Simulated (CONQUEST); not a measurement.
**Geometry relaxation of GeSe (part 2 of 2)**

GeSe (P1, 4 atoms in the cell); Kohn-Sham DFT of a periodic cell, PBE with D2, PseudoDojo NC PBE, no spin polarisation (CONQUEST 1.3); 4×4×3 k-mesh, fermi-dirac of 0.05 eV. The structure derives from a Materials Project entry. It belongs to a series of runs on one base structure; here: atoms moved at random by about 0.15 A.

Geometry of the input (Å; fractional positions):
```
3.9718  0.0000  0.0000
0.0000  3.9718  0.0000
0.0000  0.0000  5.6169
Se 0.0137  0.9855  0.4837
Se 0.5137  0.4855  0.9837
Ge 0.0017  0.0001  0.0065
Ge 0.5017  0.5000  0.5065
```

What the program printed, continued
```
          Harris-Foulkes Energy            :      -421.126502935910423 Ha
      PulayMixSC: Pulay iteration     1 residual:              0.19987E-03
          Harris-Foulkes Energy            :      -421.126219181927013 Ha
      PulayMixSC: Pulay iteration     2 residual:              0.59576E-04
          Harris-Foulkes Energy            :      -421.126211134579535 Ha
      PulayMixSC: Pulay iteration     3 residual:              0.15799E-04
          Harris-Foulkes Energy            :      -421.126210838953909 Ha
      PulayMixSC: Pulay iteration     4 residual:              0.14035E-05
          Harris-Foulkes Energy            :      -421.126210830166826 Ha
      PulayMixSC: Pulay iteration     5 residual:              0.37426E-06
      PulayMixSC: Reached SCF tolerance of  0.37426E-06 after      5 iterations
      | Number of electrons      =        60.000039
      |* Harris-Foulkes energy   =      -421.126210830166826 Ha
      |* DFT total energy        =      -421.126210828855051 Ha
      get_E_and_F: Change in energy during last step of electronic optimisation:  0.87871E-08
      PulayMixSC: Starting Pulay mixing, A_up =  0.500 A_dn =  0.500
      PulayMixSC: Spin non-polarised calculation.
          Harris-Foulkes Energy            :      -421.123744925356334 Ha
      PulayMixSC: Pulay iteration     1 residual:              0.38839E-03
          Harris-Foulkes Energy            :      -421.122554861530944 Ha
      PulayMixSC: Pulay iteration     2 residual:              0.11148E-03
          Harris-Foulkes Energy            :      -421.122516186852920 Ha
      PulayMixSC: Pulay iteration     3 residual:              0.32835E-04
          Harris-Foulkes Energy            :      -421.122514016181469 Ha
      PulayMixSC: Pulay iteration     4 residual:              0.80369E-05
          Harris-Foulkes Energy            :      -421.122513864096959 Ha
      PulayMixSC: Pulay iteration     5 residual:              0.12919E-05
          Harris-Foulkes Energy            :      -421.122513858386696 Ha
      PulayMixSC: Pulay iteration     6 residual:              0.23965E-06
      PulayMixSC: Reached SCF tolerance of  0.23965E-06 after      6 iterations
      | Number of electrons      =        60.000044
      |* Harris-Foulkes energy   =      -421.122513858386696 Ha
      |* DFT total energy        =      -421.122513858190416 Ha
      get_E_and_F: Change in energy during last step of electronic optimisation:  0.57103E-08

      safemin: Interpolating minimum

      PulayMixSC: Starting Pulay mixing, A_up =  0.500 A_dn =  0.500
      PulayMixSC: Spin non-polarised calculation.
          Harris-Foulkes Energy            :      -421.128182342327534 Ha
      PulayMixSC: Pulay iteration     1 residual:              0.49116E-03
          Harris-Foulkes Energy            :      -421.126354602858669 Ha
      PulayMixSC: Pulay iteration     2 residual:              0.14475E-03
          Harris-Foulkes Energy            :      -421.126288107113567 Ha
      PulayMixSC: Pulay iteration     3 residual:              0.38108E-04
          Harris-Foulkes Energy            :      -421.126285134864247 Ha
      PulayMixSC: Pulay iteration     4 residual:              0.50025E-05
          Harris-Foulkes Energy            :      -421.126285029601888 Ha
      PulayMixSC: Pulay iteration     5 residual:              0.15448E-05
          Harris-Foulkes Energy            :      -421.126285019534009 Ha
      PulayMixSC: Pulay iteration     6 residual:              0.29175E-06
      PulayMixSC: Reached SCF tolerance of  0.29175E-06 after      6 iterations
      | Number of electrons      =        60.000057
      |* Harris-Foulkes energy   =      -421.126285019534009 Ha
      |* DFT total energy        =      -421.126285019117802 Ha

      force: Forces on atoms (Ha/a0)
      force:  Atom   X              Y              Z
      force:     1   0.0000844811  -0.0001016784   0.0007367478
      force:     2   0.0000844811  -0.0001016784   0.0007367478
      force:     3  -0.0003301783   0.0004733557   0.0004228844
      force:     4  -0.0003301783   0.0004733557   0.0004228844

      force: Maximum force :        0.00073675(Ha/a0) on atom         1 in z direction
      force: Force Residual:        0.00073218 Ha/a0
      force: Total stress:         -2.55805125     0.04732490     0.00045782 GPa
                             0.04732490    -2.56366527    -0.00436728
                             0.00045782    -0.00436728     0.73996081
      force: Average pressure:      1.46058523 GPa

      get_E_and_F: Change in energy during last step of electronic optimisation:  0.10068E-07
      safemin: exit after    9 iterations with energy     -421.1262850195 Ha

      Simulation cell dimensions:     7.5055 a0 x     7.5055 a0 x    10.6144 a0

      Atomic coordinates (a0)
         Atom         X         Y         Z  Species
            1    0.0856    7.4209    5.2458        1
            2    3.8383    3.6681   10.5530        1
            3    0.0137    7.4861   10.5382        2
            4    3.7665    3.7334    5.2310        2

    GeomOpt - Iter:    1 MaxF:   0.00073675 Ha/a0 E:    -421.12628502 Ha dE:    -0.00081843 Ha

    Force Residual:              0.00073218 Ha/a0
    Maximum force:               0.00073675 Ha/a0
    Force tolerance:             0.00100000 Ha/a0
    Energy change:              -0.00081843 Ha

    GeomOpt converged in    1 iterations
    cg_run: maximum force below threshold:      0.00074 Ha/a0

    BIBLIOGRAPHY: Please consider citing the following references in the conquest.bib file

    CONQUEST:         Bowler2002pt, Miyazaki2004, Nakata2020
    Basis:            Bowler2019
    DM:               Bowler:2006xr
    Pseudopotentials: Hamann2013, Bowler2019
    XC functional:    Perdew1996
```

File coord_next.dat
```
      7.50552587329999987      0.00000000000000000      0.00000000000000000
      0.00000000000000000      7.50552587329999987      0.00000000000000000
      0.00000000000000000      0.00000000000000000     10.61441648329999943
       4
      0.01139942210303594      0.98872522431511101      0.49421161897368082     1  T  T  T
      0.51139942210320555      0.48872522431501386      0.99421161897331234     1  T  T  T
      0.00183122768813063      0.99741662709277690      0.99281857219795255     2  T  T  T
      0.50183122768818000      0.49741662709264489      0.49281857219807762     2  T  T  T
```

Trajectory as extended XYZ (Å, eV, eV/Å), 2 frames, from step=0 to step=1
```
4
Lattice="3.9718 0.0000 0.0000 0.0000 3.9718 0.0000 0.0000 0.0000 5.6169" Properties=species:S:1:pos:R:3:forces:R:3 step=0 energy=-11459.40773
Se    0.0543    3.9141    2.7171   -0.0261   0.0370   0.1697
Se    2.0402    1.9283    5.5256   -0.0261   0.0370   0.1697
Ge    0.0066    0.0002    0.0367    0.0019  -0.0302  -0.2223
Ge    1.9925    1.9861    2.8451    0.0019  -0.0302  -0.2223
4
Lattice="3.9718 0.0000 0.0000 0.0000 3.9718 0.0000 0.0000 0.0000 5.6169" Properties=species:S:1:pos:R:3:forces:R:3 step=1 energy=-11459.43000
Se    0.0453    3.9270    2.7759    0.0043  -0.0052   0.0379
Se    2.0312    1.9411    5.5844    0.0043  -0.0052   0.0379
Ge    0.0073    3.9615    5.5766   -0.0170   0.0243   0.0217
Ge    1.9931    1.9756    2.7681   -0.0170   0.0243   0.0217
```

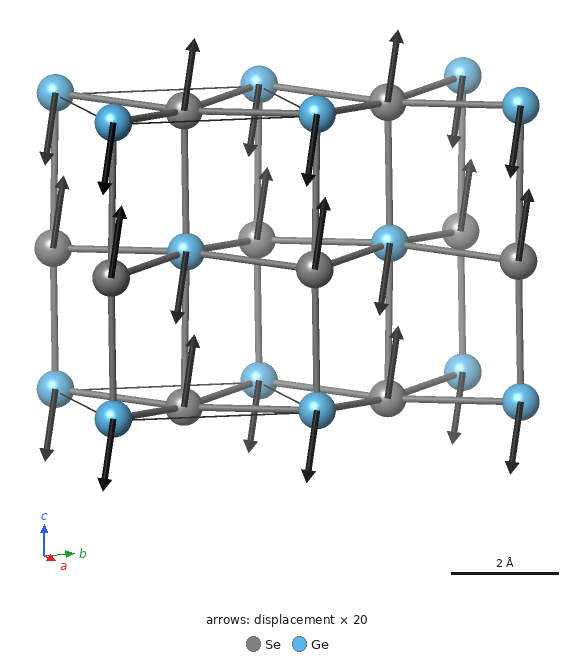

Fig. 1: The starting structure with the displacements as black arrows, magnified 20 times (ball-and-stick view of the cell of the calculation, repeated 1 × 2 × 1, seen slightly off an axis). The largest moves, 0.069 Å, are those of Se1, Se2, Ge3 and Ge4. Largest moves by element: Se 0.069 Å, Ge 0.069 Å. The cell stays as it was. Among the contacts that change: Se1–Ge3 2.937 → 2.801 Å, Se1–Ge4 2.886 → 2.860 Å. Among the angles that change: Se2–Ge3–Se2 174.8° → 179.7°, Ge3–Se2–Ge3 174.8° → 179.7°, Se2–Ge3–Se2 174.0° → 177.9°. The space group (tolerance 0.01 Å) goes from P1 (No. 1) to Cm (No. 8). After 1 geometry step the energy has fallen by 22.3 meV per cell of the calculation. The largest force component goes from 0.22 to 0.038 eV/Å. (Atoms are counted from 1 in the order of the input.)

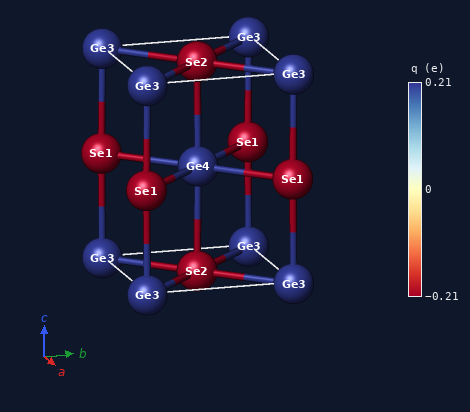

Fig. 2: Mulliken charges, as the colour of each atom (ball-and-stick view of the cell of the calculation, seen slightly off an axis; atoms are numbered from 1 in the order of the input). By element: Se −0.20 and Ge +0.20 e.

Key numbers

| quantity | value |
| --- | --- |
| outcome | converged |
| space group (tolerance 0.01 Å) | P1 (1) → Cm (8) |
| electrons treated | 60 |
| free energy | −11459.4300 eV |
| Fermi energy | −3.956 eV |
| gap on the k-point mesh | 1.27 eV |
| pressure | 1.46 GPa |
| final volume | 88.61 Å³ |
| largest force (length of the vector) at the end | 0.038 eV/Å |
| final cell | a = 3.972 Å, b = 3.972 Å, c = 5.617 Å, α = 90.00°, β = 90.00°, γ = 90.00° |

Remarks

Points of doubt noted for this run: small atomic basis.

Hardware used: one thread of Intel Xeon 6975P-C (Granite Rapids). The host was shared with other jobs.
